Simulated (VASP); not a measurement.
## Geometry relaxation of TiN (part 2 of 2)

The same run, continued: TiN (2 atoms in the cell); Kohn-Sham DFT of a periodic cell, PBEsol, VASP PAW PBE potentials, recommended, no spin polarisation (VASP 6.6.1); cutoff 600 eV, 16×16×16 k-mesh, methfessel-paxton of 0.1 eV. The structure derives from an entry of the Crystallography Open Database.

Geometry of the input (Å; fractional positions):
```
0.0000  2.1190  2.1190
2.1190  0.0000  2.1190
2.1190  2.1190  0.0000
Ti 0.0000  0.0000  0.0000
N  0.5000  0.5000  0.5000
```

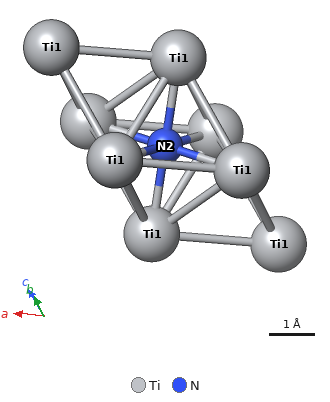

**Figure 1.** The geometry at step 1 of the log (ball-and-stick view of the cell of the calculation, seen at an oblique angle; atoms are numbered from 1 in the order of the input).

**Parts of OUTCAR, continued**
```
   k-points           NKPTS =    145   k-points in BZ     NKDIM =    145   number of bands    NBANDS=     12
   number of dos      NEDOS =    301   number of ions     NIONS =      2
   total plane-waves  NPLWV =  13824
   dimension x,y,z NGX =    24 NGY =   24 NGZ =   24
   dimension x,y,z NGXF=    48 NGYF=   48 NGZF=   48
   ions per type =               1   1
   NGX,Y,Z   is equivalent  to a cutoff of  13.31, 13.31, 13.31 a.u.
   NGXF,Y,Z  is equivalent  to a cutoff of  26.63, 26.63, 26.63 a.u.
 SYSTEM =  unknown system
   PREC   = accura    normal or accurate (medium, high low for compatibility)
   ISTART =      0    job   : 0-new  1-cont  2-samecut
   ICHARG =      2    charge: 1-file 2-atom 10-const
   ISPIN  =      1    spin polarized calculation?
   LNONCOLLINEAR =      F non collinear calculations
   LSORBIT =      F    spin-orbit coupling
   LASPH  =      T    aspherical Exc in radial PAW
   ENCUT  =  600.0 eV  44.10 Ry    6.64 a.u.   5.99  5.99  5.99*2*pi/ulx,y,z
   NELM   =     80;   NELMIN=  2; NELMDL= -5     # of ELM steps
   EDIFF  = 0.1E-05   stopping-criterion for ELM
   LREAL  =      F    real-space projection
   EDIFFG = -.1E-01   stopping-criterion for IOM
   NSW    =     90    number of steps for IOM
   IBRION =      2    ionic relax: 0-MD 1-quasi-New 2-CG
   NFREE  =      1    steps in history (QN), initial steepest desc. (CG)
   ISIF   =      3    stress and relaxation
   ISYM   =      2    0-nonsym 1-usesym 2-fastsym
   POTIM  = 0.5000    time-step for ionic-motion
   TEBEG  =    0.0;   TEEND  =   0.0 temperature during run
   PSTRESS=    0.0 pullay stress
   NELECT =      17.0000    total number of electrons
   NUPDOWN=      -1.0000    fix difference up-down
   EMIN   =  10.00;   EMAX   =-10.00  energy-range for DOS
   EFERMI =   0.00;   METHOD = LEGACY
   ISMEAR =     1;   SIGMA  =   0.10  broadening in eV -4-tet -1-fermi 0-gaus
   EFERMI_NEDOS =   21; number of points for ismear=-14 and -15
   IALGO  =     38    algorithm
   IMIX   =      4    mixing-type and parameters
     AMIX     =   0.40;   BMIX     =  1.00
     AMIX_MAG =   1.60;   BMIX_MAG =  1.00
  volume/ion in A,a.u.               =       9.51        64.21
  Fermi-wavevector in a.u.,A,eV,Ry     =   1.576704  2.979539 33.824024  2.485996
  Thomas-Fermi vector in A             =   2.677497
   LORBIT       =      0    0 simple, 1 ext, 2 COOP (PROOUT), +10 PAW based schemes
   GGA     = PS    functional components
   LHFCALC =     F    Hartree Fock is set to
   AEXX    =    0.0000 exact exchange contribution
   IVDW    =     0    specifies the selected vdW correction
   LEPSILON=     F    determine dielectric tensor
   LRPA    =     F    only Hartree local field effects (RPA)
 conjugate gradient relaxation of ions
 non-spin polarized calculation
 Methfessel and Paxton  Order N= 1 SIGMA  =   0.10
  energy-cutoff  :      600.00
  volume of cell :       19.03
 maximum number of plane-waves:       652
   NGX = 11   NGY = 11   NGZ = 11

--------------------------------------- Ionic step        1  -------------------------------------------

 number of electron      17.0000001 magnetization

 Free energy of the ion-electron system (eV)
  ---------------------------------------------------
  ext. energy  EPLUGINS =         0.00000000
  ---------------------------------------------------
  free energy    TOTEN  =       -20.77361488 eV

  energy without entropy =      -20.77224881  energy(sigma->0) =      -20.77315952

------------------------ aborting loop because EDIFF is reached ----------------------------------------

  FORCE on cell =-STRESS in cart. coord.  units (eV):
  Direction    XX          YY          ZZ          XY          YZ          ZX
  --------------------------------------------------------------------------------------
  -------------------------------------------------------------------------------------
  Total       -0.7814337     -0.7814337     -0.7814337      0.0000000     -0.0000000     -0.0000000
  in kB      -65.7930272    -65.7930272    -65.7930272      0.0000000     -0.0000000     -0.0000000
  external PRESSURE =     -65.7930272 kB  Pullay stress =       0.0000000 kB

 VOLUME and BASIS-vectors are now :
 -----------------------------------------------------------------------------
  energy-cutoff  :      600.00
  volume of cell :       19.03
      direct lattice vectors                 reciprocal lattice vectors
     0.000000000  2.119000000  2.119000000    -0.235960359  0.235960359  0.235960359
     2.119000000  0.000000000  2.119000000     0.235960359 -0.235960359  0.235960359
     2.119000000  2.119000000  0.000000000     0.235960359  0.235960359 -0.235960359

 POSITION                                       TOTAL-FORCE (eV/Angst)
 -----------------------------------------------------------------------------------
      0.00000      0.00000      0.00000         0.000000     -0.000000     -0.000000
      2.11900      2.11900      2.11900        -0.000000      0.000000      0.000000
 -----------------------------------------------------------------------------------
    total drift:                                0.000000     -0.000000     -0.000000

  FREE ENERGIE OF THE ION-ELECTRON SYSTEM (eV)
  ---------------------------------------------------
  free  energy   TOTEN  =       -20.7736148768 eV

  energy  without entropy=      -20.7722488124  energy(sigma->0) =      -20.77315952

--------------------------------------- Ionic step        2  -------------------------------------------

 number of electron      16.9999998 magnetization

------------------------ aborting loop because EDIFF is reached ----------------------------------------

  FORCE on cell =-STRESS in cart. coord.  units (eV):
  Direction    XX          YY          ZZ          XY          YZ          ZX
  --------------------------------------------------------------------------------------
  -------------------------------------------------------------------------------------
  Total        1.2241716      1.2241716      1.2241716      0.0000000      0.0000000     -0.0000000
  in kB      109.1246189    109.1246189    109.1246189      0.0000000      0.0000000     -0.0000000
  external PRESSURE =     109.1246189 kB  Pullay stress =       0.0000000 kB

 VOLUME and BASIS-vectors are now :
 -----------------------------------------------------------------------------
  energy-cutoff  :      600.00
  volume of cell :       17.97
      direct lattice vectors                 reciprocal lattice vectors
     0.000000000  2.079058506  2.079058506    -0.240493473  0.240493473  0.240493473
     2.079058506  0.000000000  2.079058506     0.240493473 -0.240493473  0.240493473
     2.079058506  2.079058506 -0.000000000     0.240493473  0.240493473 -0.240493473

 POSITION                                       TOTAL-FORCE (eV/Angst)
 -----------------------------------------------------------------------------------
      0.00000      2.07906      2.07906         0.000000     -0.000000     -0.000000
      2.07906      2.07906      2.07906        -0.000000      0.000000      0.000000
 -----------------------------------------------------------------------------------
    total drift:                               -0.000000     -0.000000     -0.000000

  FREE ENERGIE OF THE ION-ELECTRON SYSTEM (eV)
  ---------------------------------------------------
  free  energy   TOTEN  =       -20.7620856958 eV

  energy  without entropy=      -20.7606508524  energy(sigma->0) =      -20.76160741

--------------------------------------- Ionic step        3  -------------------------------------------

 number of electron      16.9999998 magnetization

 Free energy of the ion-electron system (eV)
  ---------------------------------------------------
  ext. energy  EPLUGINS =         0.00000000
  ---------------------------------------------------
  free energy    TOTEN  =       -20.78267513 eV

  energy without entropy =      -20.78127858  energy(sigma->0) =      -20.78220961

 E-fermi :  11.6677     XC(G=0): -13.3641     alpha+bet :-19.7743

 val. band max:       11.6642060366   @ k =   0.3750   0.1250   0.0000
 cond. band min:      11.6688056064   @ k =  -0.1875   0.0625   0.0000
 fundamental gap:      0.0045995698
 Fermi energy:        11.6677403888

 k-point     1 :       0.0000    0.0000    0.0000
  band No.  band energies     occupation
      1     -45.9141      2.00000
      2     -21.9748      2.00000
      3     -21.9748      2.00000
      4     -21.9748      2.00000
      5      -5.5389      2.00000
      6       9.6066      2.00000
      7       9.6066      2.00000
      8       9.6066      2.00000
      9      11.0042      2.00000
     10      11.0042      2.00000
     11      11.0042      2.00000
     12      12.2525     -0.00000

 k-point     2 :       0.0625    0.0000    0.0000
  band No.  band energies     occupation
      1     -45.9100      2.00000
      2     -22.0039      2.00000
      3     -21.9771      2.00000
      4     -21.9771      2.00000
      5      -5.4582      2.00000
      6       9.1387      2.00000
      7       9.2539      2.00000
      8       9.2539      2.00000
      9      11.1273      2.00000
     10      11.1273      2.00000
     11      11.2524      2.00000
     12      12.6161     -0.00000

 k-point     3 :       0.1250    0.0000    0.0000
  band No.  band energies     occupation
      1     -45.8980      2.00000
      2     -22.0860      2.00000
      3     -21.9839      2.00000
      4     -21.9839      2.00000
      5      -5.2237      2.00000
      6       8.1876      2.00000
      7       8.5671      2.00000
      8       8.5671      2.00000
      9      11.3811      2.00039
     10      11.3811      2.00039
     11      11.6331      1.54943
     12      13.4392     -0.00000

 k-point     4 :       0.1875    0.0000    0.0000
  band No.  band energies     occupation
      1     -45.8800      2.00000
      2     -22.2069      2.00000
      3     -21.9939      2.00000
      4     -21.9939      2.00000
      5      -4.8587      2.00000
      6       7.0973      2.00000
      7       7.8601      2.00000
      8       7.8601      2.00000
      9      11.7283      0.15509
     10      11.7283      0.15509
     11      11.9957     -0.00004
     12      14.4078      0.00000

 k-point     5 :       0.2500    0.0000    0.0000
  band No.  band energies     occupation
      1     -45.8587      2.00000
      2     -22.3465      2.00000
      3     -22.0057      2.00000
      4     -22.0057      2.00000
      5      -4.3993      2.00000
      6       6.0047      2.00000
      7       7.2312      2.00000
      8       7.2312      2.00000
      9      12.1515     -0.00000
     10      12.1515     -0.00000
     11      12.3890     -0.00000
     12      15.3771      0.00000

 [... the levels of 18 k-points are left out ...]

 k-point    24 :      -0.0625    0.0625    0.0000
  band No.  band energies     occupation
      1     -45.9032      2.00000
      2     -22.0442      2.00000
      3     -21.9925      2.00000
      4     -21.9758      2.00000
      5      -5.3276      2.00000
      6       8.4982      2.00000
      7       8.7231      2.00000
      8       9.0445      2.00000
      9      11.1265      2.00000
     10      11.4370      2.00524
     11      11.5494      2.07037
     12      12.7134     -0.00000

 [... further k-points ...]

------------------------ aborting loop because EDIFF is reached ----------------------------------------

  FORCE on cell =-STRESS in cart. coord.  units (eV):
  Direction    XX          YY          ZZ          XY          YZ          ZX
  --------------------------------------------------------------------------------------
  -------------------------------------------------------------------------------------
  Total       -0.0030897     -0.0030897     -0.0030897     -0.0000000     -0.0000000      0.0000000
  in kB       -0.2661418     -0.2661418     -0.2661418     -0.0000000     -0.0000000      0.0000000
  external PRESSURE =      -0.2661418 kB  Pullay stress =       0.0000000 kB

 VOLUME and BASIS-vectors are now :
 -----------------------------------------------------------------------------
  energy-cutoff  :      600.00
  volume of cell :       18.60
      direct lattice vectors                 reciprocal lattice vectors
     0.000000000  2.102935476  2.102935476    -0.237762882  0.237762882  0.237762882
     2.102935476  0.000000000  2.102935476     0.237762882 -0.237762882  0.237762882
     2.102935476  2.102935476 -0.000000000     0.237762882  0.237762882 -0.237762882

 POSITION                                       TOTAL-FORCE (eV/Angst)
 -----------------------------------------------------------------------------------
      0.00000      0.00000      0.00000         0.000000      0.000000     -0.000000
      2.10294      2.10294      2.10294         0.000000      0.000000      0.000000
 -----------------------------------------------------------------------------------
    total drift:                                0.000000     -0.000000     -0.000000

  FREE ENERGIE OF THE ION-ELECTRON SYSTEM (eV)
  ---------------------------------------------------
  free  energy   TOTEN  =       -20.7826751251 eV

  energy  without entropy=      -20.7812785796  energy(sigma->0) =      -20.78220961

 reached required accuracy - stopping structural energy minimisation
```

**CONTCAR**
```
TiN
   1.00000000000000
     0.0000000000000000    2.1029354761026462    2.1029354761026462
     2.1029354761026462    0.0000000000000000    2.1029354761026462
     2.1029354761026462    2.1029354761026462   -0.0000000000000000
  Ti              N
     1     1
Direct
     0.0000000000000000    0.0000000000000000    0.0000000000000000
     0.5000000000000000    0.5000000000000000    0.5000000000000000

  0.00000000E+00  0.00000000E+00  0.00000000E+00
  0.00000000E+00  0.00000000E+00  0.00000000E+00
```

**Trajectory as extended XYZ (Å, eV, eV/Å), 3 frames, from step=0 to step=2**
```
2
Lattice="0.0000 2.1190 2.1190 2.1190 0.0000 2.1190 2.1190 2.1190 0.0000" Properties=species:S:1:pos:R:3:forces:R:3 step=0 energy=-20.77361
Ti    0.0000    0.0000    0.0000    0.0000   0.0000   0.0000
N     2.1190    2.1190    2.1190    0.0000   0.0000   0.0000
2
Lattice="0.0000 2.0791 2.0791 2.0791 0.0000 2.0791 2.0791 2.0791 -0.0000" Properties=species:S:1:pos:R:3:forces:R:3 step=1 energy=-20.76209
Ti    0.0000    2.0791    2.0791    0.0000   0.0000   0.0000
N     2.0791    2.0791    2.0791    0.0000   0.0000   0.0000
2
Lattice="0.0000 2.1029 2.1029 2.1029 0.0000 2.1029 2.1029 2.1029 -0.0000" Properties=species:S:1:pos:R:3:forces:R:3 step=2 energy=-20.78268
Ti    0.0000    0.0000    0.0000    0.0000   0.0000   0.0000
N     2.1029    2.1029    2.1029    0.0000   0.0000   0.0000
```

**Results in brief**

| quantity | value |
| --- | --- |
| outcome | converged |
| space group (tolerance 0.01 Å) | Fm-3m (225) |
| electrons treated | 17 |
| free energy | −20.7827 eV |
| Fermi energy | 11.668 eV |
| gap on the k-point mesh | none (metallic) |
| pressure | −0.03 GPa |
| final volume | 18.60 Å³ |
| largest force (length of the vector) at the end | under 0.001 eV/Å |
| final cell | a = 2.974 Å, b = 2.974 Å, c = 2.974 Å, α = 60.00°, β = 60.00°, γ = 60.00° |
| wall time | 83 s |
| peak memory | 0.18 GiB |

**Notes**

The cell holds an odd number of electrons but the run has no spin polarisation.

Hardware used: one MPI rank of Intel Xeon Platinum 8375C (Ice Lake). The host was shared with other jobs.
